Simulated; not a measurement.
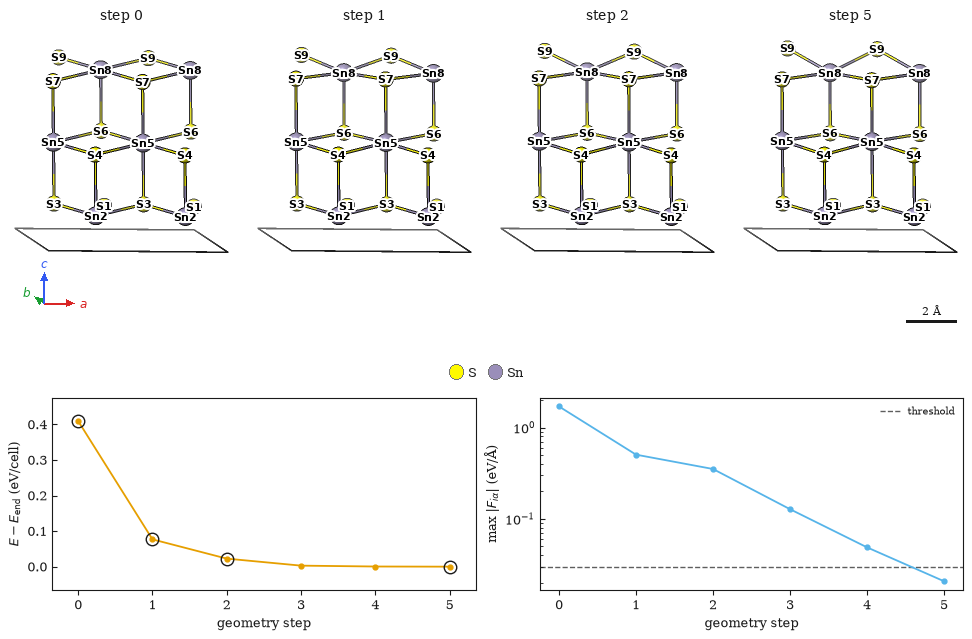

Frames of a constrained relaxation of a slab of composition SnS2 (cut from the P-3m1 phase), marked on the history of the run. The picture is a ball-and-stick view of the 2 × 1 repeat of the cell, outlined in the plane, without the vacuum, seen slightly off an axis.

Case: clean slab, lower half held. The slab is the (1 0 1) face of SnS2. 4 atoms are held fixed.

All numbers below come from an electronic-structure code, DFT PBEsol, scalar-relativistic, plane waves, PAW. Settings: plane-wave cutoff 420 eV; k-point mesh 8 × 4 × 1; occupations gaussian; smearing width 0.05 eV; no spin polarisation; dipole correction; atoms relaxed in a fixed cell; force threshold 0.03 eV/Å; at most 70 steps.

What happens along the run?

Over 5 geometry steps the energy falls by 0.410 eV per cell of the calculation. Largest force component left free by the constraints: 1.7 eV/Å at the start, 0.021 eV/Å at the end. The atom that moves furthest is S9 (0.42 Å at 22° to the normal (+c side)). Largest moves by element: S 0.42 Å, Sn 0.24 Å. The lattice vectors keep their values. Some distances before and after: Sn8–S9 2.572 → 2.456 Å, S3–Sn5 2.572 → 2.648 Å, S6–Sn8 2.572 → 2.507 Å, S7–Sn8 2.572 → 2.629 Å. Among the angles between lasting bonds that change: S7–Sn8–S9 180.0° → 160.8°, S6–Sn8–S9 90.4° → 106.7°, S4–Sn5–S6 180.0° → 174.4°. Cost: 5.2 min on 2 threads of AMD EPYC (Zen 3) (shared host), peak memory 0.91 GiB. From step 0 to 1: S9 moves most (0.19 Å), energy −0.333 eV per cell of the calculation. From step 1 to 2: S9 moves most (0.18 Å), energy −54.2 meV per cell of the calculation. From step 2 to 5: S9 moves most (0.15 Å), energy −22.6 meV per cell of the calculation.

```json
{"step": "0", "E − E(0), meV/atom": "0.00", "largest force component, eV/Å": "1.7036"}
{"step": "1", "E − E(0), meV/atom": "-36.97", "largest force component, eV/Å": "0.5056"}
{"step": "2", "E − E(0), meV/atom": "-42.99", "largest force component, eV/Å": "0.3521"}
{"step": "3", "E − E(0), meV/atom": "-45.18", "largest force component, eV/Å": "0.1278"}
{"step": "4", "E − E(0), meV/atom": "-45.45", "largest force component, eV/Å": "0.0488"}
{"step": "5", "E − E(0), meV/atom": "-45.50", "largest force component, eV/Å": "0.0208"}
```
